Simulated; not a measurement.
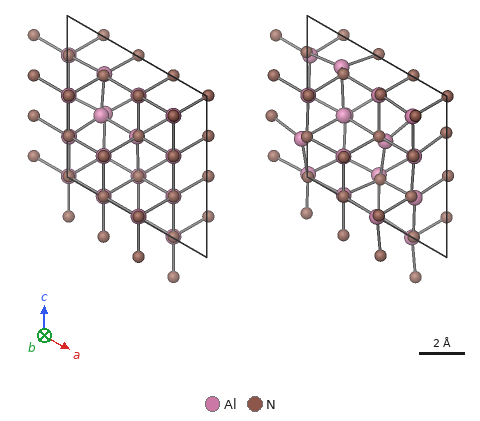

Two geometries of a defect cell of composition Al₁₇N₁₅, drawn at one scale. One is the start of a relaxation, the other its converged end. Style: ball-and-stick. Shown: the cell of the calculation (origin shifted), along the b axis.

Theory: DFT PBE, scalar-relativistic, plane waves, PAW. Set-up: plane-wave cutoff 420 eV; k-point mesh 2 × 2 × 2; occupations gaussian; smearing width 0.01 eV; mesh shifted by (0.5, 0.5, 0.5); no spin polarisation; atoms relaxed in a fixed cell; force threshold 0.025 eV/Å; at most 45 steps.

Question: Which geometry has the lower energy?

Answer: The right one is the relaxed one. Case: Al on a N site (c), charge +0, atoms relaxed at the host's cell. An Al atom moves most: 0.43 Å roughly along [3 1 0]. Largest moves by element: Al 0.43 Å, N 0.17 Å. The cell doesn't change. Some distances before and after: Al–Al 1.834 → 2.295 Å, Al–Al 1.904 → 2.293 Å, Al–Al 1.963 → 2.294 Å, Al–N 1.996 → 1.887 Å. Bond angles that change, for instance: Al–Al–N 111.5° → 97.0°, Al–Al–N 110.9° → 97.3°, Al–Al–N 116.3° → 103.8°. The energy falls by 7.463 eV per cell of the calculation in 9 accepted moves (11 points after the start). Largest force component: 8.8 eV/Å at the start, 0.0051 eV/Å at the end. The line search rejected the trial steps at points 5, 9 of the run, counted from 0.

Limits of the set-up: the k-point mesh may be coarse for a cell with partly filled bands; the periodic images lie only 7.6 Å apart, so the values are limited by the cell's size.

Time and hardware: the PBE relaxation behind this (32 atoms in its input) needed 77 s of wall time on 4 threads of Arm Neoverse V1, with a peak memory of 0.89 GiB. The command was `dft run input.yaml --threads 4 --pin off --max-ram 10240MiB --backend cpu --events-out ev --progress --plain --runs-dir out`. The machine was shared, so the time is rough. The program was a development build.
